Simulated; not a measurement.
**MgO: geometry relaxation (part 2 of 2)**

MgO (Fm-3m, 2 atoms in the cell); DFT PBE, scalar-relativistic, plane waves, PAW, no spin polarisation; cutoff 420 eV, 10×10×10 k-mesh, Gaussian smearing of 0.02 eV. The structure derives from a Materials Project entry.

Geometry of the input (Å; fractional positions):
```
0.0000  2.0970  2.0970
2.0970  0.0000  2.0970
2.0970  2.0970  0.0000
Mg 0.0000  0.0000  0.0000
O  0.5000  0.5000  0.5000
```

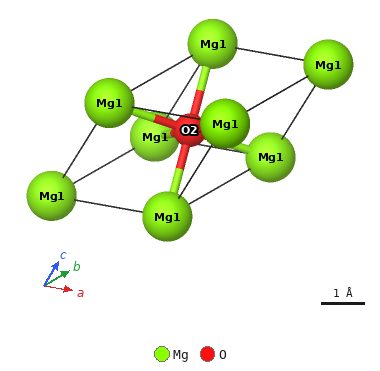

*The geometry at step 3 of the log (ball-and-stick view of the cell of the calculation, seen at an oblique angle; atoms are numbered from 1 in the order of the input).*

### The program's output, continued
```
SCF iter   1: F=—  HF=-2494.138753 eV  |F-HF|=—  |Δ(HF+E_count)|=         —  Δρ=2.17e-4  dr2=7.08e-6  ethr=4.69e-8  ⟨swp⟩=2.4  Hψ=3930  notcnv=0
preconditioner: auto → none  [insulator: Δε(μ)=4.461 eV  Ē_g=18.203 eV  σ=0.020 eV  W_gap=1.00  n_scr=8 (ndim 8)  ℏωp=23.9 eV  f_vac=0.000  D(μ)=0.00/eV (n_scr^D=0)  ε∞_Penn≈2.7]
SCF iter   2: F=—  HF=-2494.138739 eV  |F-HF|=—  |Δ(HF+E_count)|=   1.44e-5  Δρ=7.72e-5  dr2=9.85e-7  ethr=4.43e-8  ⟨swp⟩=2.6  Hψ=746  notcnv=0
iter 3 did not close the SCF: its close was put off for the readings that it lacked (scf_convergence_deferred on its scf_iter line)
SCF iter   3: F=-2494.138739 eV  HF=-2494.138739 eV  |F-HF|=5.51e-9  |Δ(HF+E_count)|=   9.63e-8  Δρ=1.41e-5  dr2=2.73e-8  ethr=6.15e-9  ⟨swp⟩=2.0  Hψ=737  notcnv=0
iter 4 did not close the SCF: its close was put off for the readings that it lacked (scf_convergence_deferred on its scf_iter line)
SCF iter   4: F=-2494.138739 eV  HF=-2494.138739 eV  |F-HF|=1.78e-10  |Δ(HF+E_count)|=   1.02e-8  Δρ=1.32e-6  dr2=3.93e-10  ethr=1.71e-10  ⟨swp⟩=2.0  Hψ=742  notcnv=0
iter 5 did not close the SCF: its close was put off for the readings that it lacked (scf_convergence_deferred on its scf_iter line)
SCF iter   5: F=-2494.138739 eV  HF=-2494.138739 eV  |F-HF|=1.00e-11  |Δ(HF+E_count)|=  8.46e-11  Δρ=4.25e-7  dr2=1.44e-11  ethr=2.45e-12  ⟨swp⟩=2.6  Hψ=874  notcnv=0
SCF iter   6: F=-2494.138739 eV  HF=-2494.138739 eV  |F-HF|=0.00e0  |Δ(HF+E_count)|=  4.55e-12  Δρ=2.58e-8  dr2=4.49e-14  ethr=1.00e-12  ⟨swp⟩=4.0  Hψ=2218  notcnv=0
SCF 6 converged in 6 iterations: F = -2494.138739 eV  dr2 = 4.49e-14
relax step   6: F+E_penalty+E_count = -2494.13873881 eV  Δ(F+E_penalty+E_count) = +1.131e-4 eV  max|allowed force component| = 6.598e-30 eV/Å  Δτ_max = 0.0000 Å  P = +0.017 GPa  Ω = 19.240 Å³  energy of the carried Pulay correction = -1.621e-4 eV  (6 SCF iters, dr2 threshold 2.00e-7 eV, accepted)
iter 1 solved again at ethr=1.26e-7 eV; its pass at ethr=3.10e-3 eV (dr2=2.01e-5 eV) is discarded
SCF iter   1: F=—  HF=-2494.138980 eV  |F-HF|=—  |Δ(HF+E_count)|=         —  Δρ=2.75e-5  dr2=2.31e-8  ethr=1.26e-7  ⟨swp⟩=3.0  Hψ=4856  notcnv=0
preconditioner: auto → none  [insulator: Δε(μ)=4.462 eV  Ē_g=18.204 eV  σ=0.020 eV  W_gap=1.00  n_scr=8 (ndim 8)  ℏωp=23.9 eV  f_vac=0.000  D(μ)=0.00/eV (n_scr^D=0)  ε∞_Penn≈2.7]
SCF iter   2: F=—  HF=-2494.138969 eV  |F-HF|=—  |Δ(HF+E_count)|=   1.08e-5  Δρ=1.19e-5  dr2=3.46e-9  ethr=1.44e-10  ⟨swp⟩=2.0  Hψ=939  notcnv=0
SCF iter   3: F=—  HF=-2494.138969 eV  |F-HF|=—  |Δ(HF+E_count)|=   8.79e-9  Δρ=2.76e-6  dr2=1.78e-10  ethr=2.17e-11  ⟨swp⟩=2.0  Hψ=752  notcnv=0
iter 4 did not close the SCF: its close was put off for the readings that it lacked (scf_convergence_deferred on its scf_iter line)
SCF iter   4: F=-2494.138969 eV  HF=-2494.138969 eV  |F-HF|=5.00e-12  |Δ(HF+E_count)|=  5.98e-10  Δρ=1.89e-7  dr2=1.47e-12  ethr=1.11e-12  ⟨swp⟩=2.0  Hψ=752  notcnv=0
iter 5 did not close the SCF: its close was put off for the readings that it lacked (scf_convergence_deferred on its scf_iter line)
SCF iter   5: F=-2494.138969 eV  HF=-2494.138969 eV  |F-HF|=4.55e-13  |Δ(HF+E_count)|=  5.46e-12  Δρ=4.91e-8  dr2=1.72e-13  ethr=1.00e-12  ⟨swp⟩=1.0  Hψ=564  notcnv=0
iter 6 did not close the SCF: its close was put off for the readings that it lacked (scf_convergence_deferred on its scf_iter line)
SCF iter   6: F=-2494.138969 eV  HF=-2494.138969 eV  |F-HF|=0.00e0  |Δ(HF+E_count)|=  4.55e-13  Δρ=1.56e-9  dr2=2.22e-16  ethr=1.00e-12  ⟨swp⟩=1.0  Hψ=564  notcnv=0
iter 7 did not close the SCF: its close was put off for the readings that it lacked (scf_convergence_deferred on its scf_iter line)
SCF iter   7: F=-2494.138969 eV  HF=-2494.138969 eV  |F-HF|=9.09e-13  |Δ(HF+E_count)|=  4.55e-13  Δρ=2.55e-10  dr2=3.61e-18  ethr=1.00e-12  ⟨swp⟩=1.0  Hψ=564  notcnv=0
SCF iter   8: F=-2494.138969 eV  HF=-2494.138969 eV  |F-HF|=4.55e-13  |Δ(HF+E_count)|=    0.00e0  Δρ=5.40e-11  dr2=3.80e-19  ethr=1.00e-12  ⟨swp⟩=1.9  Hψ=1360  notcnv=0
SCF 7 converged in 8 iterations: F = -2494.138969 eV  dr2 = 3.80e-19
relax step   7: F+E_penalty+E_count = -2494.13896890 eV  Δ(F+E_penalty+E_count) = -2.301e-4 eV  max|allowed force component| = 5.555e-30 eV/Å  Δτ_max = 0.0000 Å  P = +0.025 GPa  Ω = 19.240 Å³  stress off target by 2.53e-2 GPa  SCF on the basis re-selected at this cell (its energy is not comparable with the rows above)  (8 SCF iters)
```

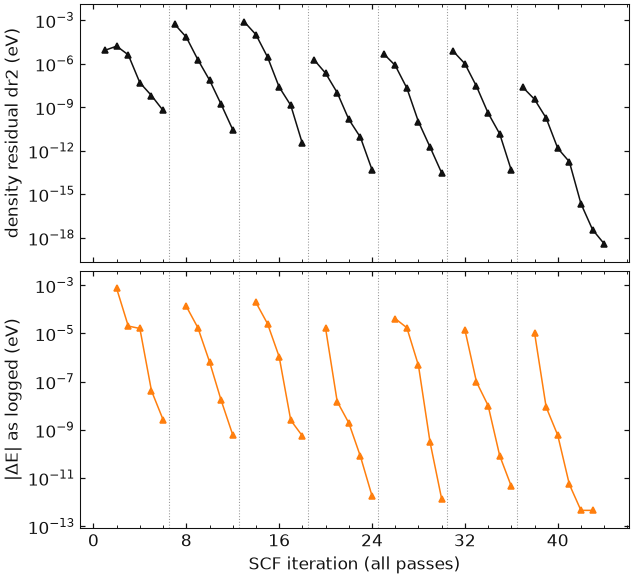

*Convergence of the self-consistent field: density residual dr2 and size of the energy change against the SCF iteration. The dotted lines part the SCF passes of the relaxation: geometry steps, rejected trials and re-solves on a re-selected basis.*

The 7 passes take 6 to 8 iterations each, 44 in all.

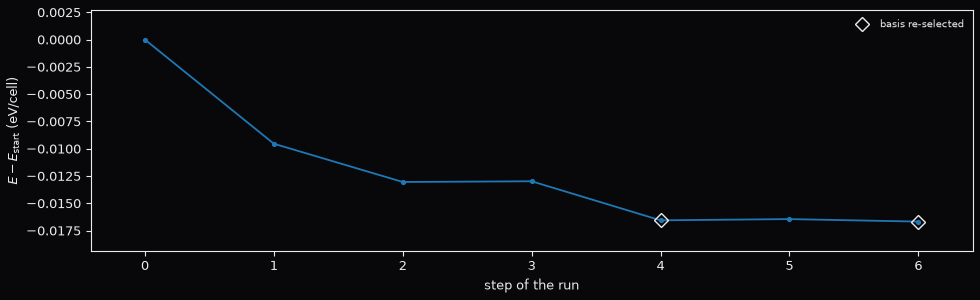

*Progress of the relaxation, step by step (the first geometry is step 0 here and step 1 in the log).*

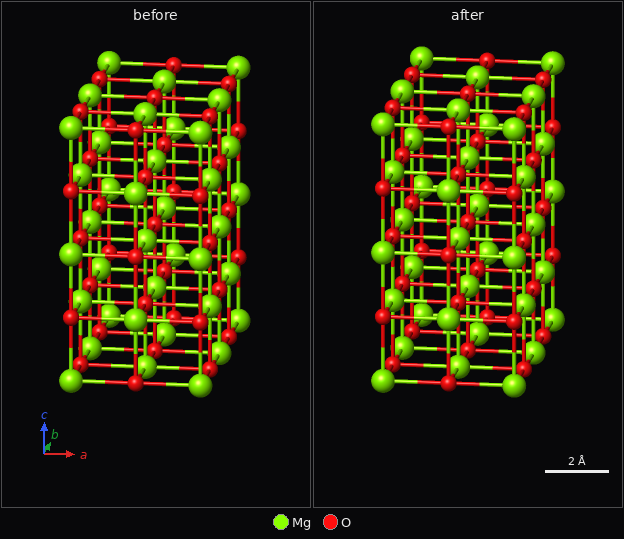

*Before (left) and after (right) the relaxation, at one scale (ball-and-stick view of the cell 4 times as large as that of the calculation, set on its symmetry axes, repeated 1 × 2 × 2, seen at an oblique angle).*

The atoms keep their places relative to the cell (all moves are under 0.005 Å). The volume changes by +4.3 %, with a = b = c 4.194 → 4.254 Å (+1.4 %). Distances before and after: Mg1–O2 2.097 → 2.127 Å. The space group stays Fm-3m (No. 225). After 4 geometry steps the energy has fallen by 16.4 meV per cell of the calculation. All forces vanish by symmetry, so only the cell relaxes. The pressure goes from 6.91 to 0.03 GPa. The energy change given includes the shifts at the re-selections in mid-walk, which come without any move. A last SCF at the same geometry on a re-selected plane-wave basis shifts the energy by −0.2 meV per cell of the calculation. (Atoms are counted from 1 in the order of the input.)

```
basis re-selected at this cell: Δ(F+E_penalty+E_count) = -2.301e-4 eV, ΔP = +0.008 GPa vs the last step (what re-selecting the basis moved, of the pressure what is left beyond the Pulay correction that the steps carried, after the strain that the cell walked since its last selection, with what the two solves' SCF thresholds leave and, on support functions, any second-order correction that the steps lacked; it is no measure of the basis error at this ecutwfc). This SCF's stress stands 2.53e-2 GPa from its target on what of the cell is left free (relax.cell.stress_tol is 5.00e-2 GPa) and its largest allowed force component is 5.55e-30 eV/Å (relax.f_tol is 5.00e-3 eV/Å): within both
SCF converged after 8 iterations
Free energy (F): -2494.138969 eV
Harris-Foulkes:  -2494.138969 eV  (|F-HF|=4.55e-13)
Internal energy: -2494.138969 eV  (E = F + TS)
E sigma→0 (E₀):  -2494.138969 eV
Fermi energy:    10.006632 eV
--- Per-component energies (eV) ---
  E_band       = -298.628652
  E_kinetic    = 255.007510
  E_local      = -1620.899794  (includes V_loc(G=0)·N_el)
  E_nonlocal   = 142.755894
  E_hartree    = 560.941541
  E_xc         = -105.024079
  E_vxc        = -134.567981  (∫ρ·V_xc dr)
  E_paw        = -450.143865  (= ΣΔE_a)
  E_vpaw       = -62.809833  (= ΣTr[D̂ρ^β])
  E_aug_tail   = 0.002471  (compensation charges beyond the density's cutoff)
  E_ewald      = -1276.778647
  E_smearing   = -0.000000  (= −TS)
  E_closure    = 0.000000  (closes the sum)
  Σ components = -2494.138969   (vs F -2494.138969, Δ=0.00e0)
--- Forces (eV/Å), atoms counted from 1 ---
  atom   1  Mg    -0.00000000    -0.00000000    -0.00000000
  atom   2  O      0.00000000    -0.00000000    -0.00000000
  max |Σ_I F_I| component: 1.20e-29 eV/Å
--- Stress (GPa, compression-positive) ---
        0.025302      -0.000000      -0.000000
       -0.000000       0.025302      -0.000000
       -0.000000      -0.000000       0.025302
  P = ⅓ Tr σ = 0.0253 GPa (0.253 kbar)
--- Band table (eV; the first three rows and the last of 47) ---
  k-point 0: bands = ["-64.6263", "-31.3508", "-31.3508", "-31.3508", "-9.3303", "7.7755", "7.7755", "7.7755", "12.2376", "23.4267", "23.4267", "23.4267"]
  k-point 1: bands = ["-64.6256", "-31.3581", "-31.3515", "-31.3515", "-9.2270", "7.1301", "7.7110", "7.7110", "12.8682", "22.1804", "23.6544", "23.6544"]
  k-point 2: bands = ["-64.6237", "-31.3774", "-31.3535", "-31.3535", "-8.9436", "5.8420", "7.5492", "7.5492", "14.0669", "20.6588", "24.1015", "24.1015"]
  k-point 46: bands = ["-64.6164", "-31.4021", "-31.3900", "-31.3780", "-7.8230", "4.5627", "5.3429", "6.1004", "18.6409", "19.2870", "19.7345", "23.3293"]
--- Relaxed structure (5 steps of the walk, 5 accepted, 2 SCFs on fresh bases) ---
  F+E_penalty+E_count = -2494.13896890 eV   max|allowed force component| = 5.555e-30 eV/Å   (the final SCF, on the basis selected at the relaxed cell)
  cell:  # Å, volume = 19.2401 Å³
    - [8.407363854277724e-34, 2.1267948278081343, 2.1267948278081343]
    - [2.1267948278081343, 5.5412170857739545e-34, 2.1267948278081343]
    - [2.1267948278081343, 2.1267948278081343, 1.1783047826071053e-33]
  atoms:
    - { symbol: Mg, position: [-4.424684116516337e-36, 4.903028345322224e-36, 3.9463398876799965e-36] }
    - { symbol: O, position: [0.5, 0.5, 0.5] }
```

### Trajectory as extended XYZ (Å, eV, eV/Å), 7 frames, from step=1 to step=7
```
2
Lattice="0.0000 2.0970 2.0970 2.0970 0.0000 2.0970 2.0970 2.0970 0.0000" Properties=species:S:1:pos:R:3:forces:R:3 step=1 energy=-2494.12230 pressure_GPa=6.91
Mg    0.0000    0.0000    0.0000    0.0000   0.0000   0.0000
O     2.0970    2.0970    2.0970    0.0000   0.0000   0.0000
2
Lattice="0.0000 2.1092 2.1092 2.1092 0.0000 2.1092 2.1092 2.1092 0.0000" Properties=species:S:1:pos:R:3:forces:R:3 step=2 energy=-2494.13183 pressure_GPa=3.80
Mg    0.0000    0.0000    0.0000    0.0000   0.0000   0.0000
O     2.1092    2.1092    2.1092    0.0000   0.0000   0.0000
2
Lattice="0.0000 2.1245 2.1245 2.1245 0.0000 2.1245 2.1245 2.1245 0.0000" Properties=species:S:1:pos:R:3:forces:R:3 step=3 energy=-2494.13534 pressure_GPa=0.18
Mg    0.0000    0.0000    0.0000    0.0000   0.0000   0.0000
O     2.1245    2.1245    2.1245    0.0000   0.0000   0.0000
2
Lattice="0.0000 2.1252 2.1252 2.1252 0.0000 2.1252 2.1252 2.1252 0.0000" Properties=species:S:1:pos:R:3:forces:R:3 step=4 energy=-2494.13528 pressure_GPa=0.01
Mg    0.0000    0.0000    0.0000    0.0000   0.0000   0.0000
O     2.1252    2.1252    2.1252    0.0000   0.0000   0.0000
2
Lattice="0.0000 2.1252 2.1252 2.1252 0.0000 2.1252 2.1252 2.1252 0.0000" Properties=species:S:1:pos:R:3:forces:R:3 step=5 energy=-2494.13885 pressure_GPa=0.35
Mg    0.0000    0.0000    0.0000    0.0000   0.0000   0.0000
O     2.1252    2.1252    2.1252    0.0000   0.0000   0.0000
2
Lattice="0.0000 2.1268 2.1268 2.1268 0.0000 2.1268 2.1268 2.1268 0.0000" Properties=species:S:1:pos:R:3:forces:R:3 step=6 energy=-2494.13874 pressure_GPa=0.02
Mg    0.0000    0.0000    0.0000    0.0000   0.0000   0.0000
O     2.1268    2.1268    2.1268    0.0000   0.0000   0.0000
2
Lattice="0.0000 2.1268 2.1268 2.1268 0.0000 2.1268 2.1268 2.1268 0.0000" Properties=species:S:1:pos:R:3:forces:R:3 step=7 energy=-2494.13897 pressure_GPa=0.03
Mg    0.0000    0.0000    0.0000    0.0000   0.0000   0.0000
O     2.1268    2.1268    2.1268    0.0000   0.0000   0.0000
```

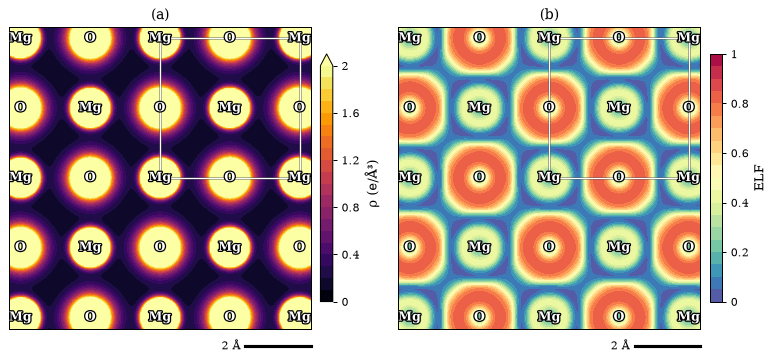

*(a) valence electron density; (b) electron localisation function on the (100) plane of the conventional cell.*

The section cuts through Mg and O sites. Away from the nuclei the density in this plane falls to 0.11 e/Å³ at its lowest. The plotted fields are those of the smooth pseudo-waves, so they aren't physical inside the PAW spheres.

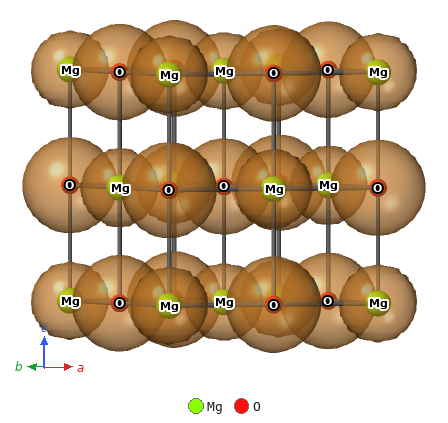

*Isosurface of the valence charge density (pseudo) at 0.6 e/Å³ (orange), seen at an oblique angle. Sticks mark near contacts. The outline is the cell set on symmetry axes.*

At this value the density breaks into separate islands; it holds about 80 % of the electrons treated as valence (semicore included). It is pinched off along the Mg–O (2.13 Å) contacts. On the grid the lowest density along these lines, outside the cores, is 0.27 e/Å³ (Mg–O, 2.13 Å).

Time and hardware: the PBE cell relaxation behind this (2 atoms in its input) took 7.1 s of wall time on 4 threads of AMD EPYC (Zen 3), with a peak memory of 0.31 GiB. Launch command: `dft run input.yaml --threads 4 --pin off --max-ram 8192MiB --backend cpu --events-out ev --progress --plain --runs-dir out`. The host was shared, so the time is rough. The program was a development build.
